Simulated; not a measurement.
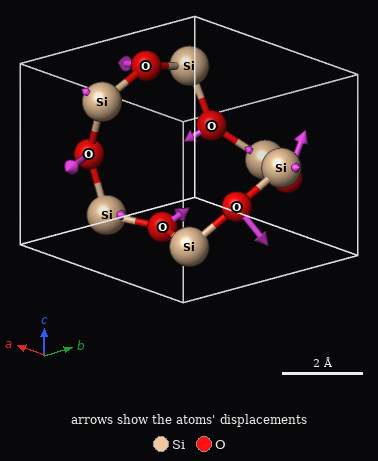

The lowest optical mode of a crystal of SiO$_{2}$, space group P3₁21 (No. 152), at the zone centre. The pink arrows give the relative displacements of the atoms. A ball-and-stick model of the cell of the calculation, seen from a free direction.

Computed with DFT r2SCAN, scalar-relativistic, plane waves, PAW.

Input
```yaml
crystal:
  lattice:
    - [4.924968351, 0.0, 0.0]
    - [-2.4624841755, 4.2651477048, 0.0]
    - [0.0, 0.0, 5.417469852]
  atoms:
    - { symbol: Si, position: [0.4693467631, 0.0, 0.3333333333] }
    - { symbol: Si, position: [0.0, 0.4693467631, 0.6666666667] }
    - { symbol: Si, position: [0.5306532369, 0.5306532369, 0.0] }
    - { symbol: O, position: [0.4133945005, 0.2683998352, 0.2149332224] }
    - { symbol: O, position: [0.7316001648, 0.1449946653, 0.5482665557] }
    - { symbol: O, position: [0.8550053347, 0.5866054995, 0.8815998891] }
    - { symbol: O, position: [0.2683998352, 0.4133945005, 0.7850667776] }
    - { symbol: O, position: [0.1449946653, 0.7316001648, 0.4517334443] }
    - { symbol: O, position: [0.5866054995, 0.8550053347, 0.1184001109] }
basis:
  ecutwfc: 500
kpoints:
  mp_grid: { grid: [6, 6, 4] }
hamiltonian:
  xc: r2scan
scf:
  occupations: { method: gaussian, width: 0.05 }
output:
  eigenvalues: true
phonons:
  method: fd
  supercell: [1, 1, 1]
  amplitude: 0.02
  eigenvectors: true
  dielectric: false
```

Command:
```bash
dft run input.yaml --threads 2 --pin off --max-ram 5120MiB --backend cpu --events-out ev --progress --plain --runs-dir out
```

Frequencies are those without the non-analytic (LO–TO) term.

**Is the structure stable against all modes at this point?**

Yes: this softest mode has a real frequency, and so have all others here. That speaks for this wave vector alone: the rest of the zone wasn't checked in this run. This is the E mode (doubly degenerate; one member of the set is drawn) at 129 cm⁻¹, the lowest optical level, infrared- and Raman-active by symmetry. Atoms of one kind move against one another, with no net shift of any sublattice; it mainly bends the O–Si bonds; the kinetic energy is shared as O 95 %, Si 5 %.

A run of the r2SCAN phonon calculation behind this took 2.8 min (wall time) on 2 threads of virtual AMD Turin (Zen 5), with a peak memory of 0.93 GiB. The host was shared with other jobs. The program was a development build.
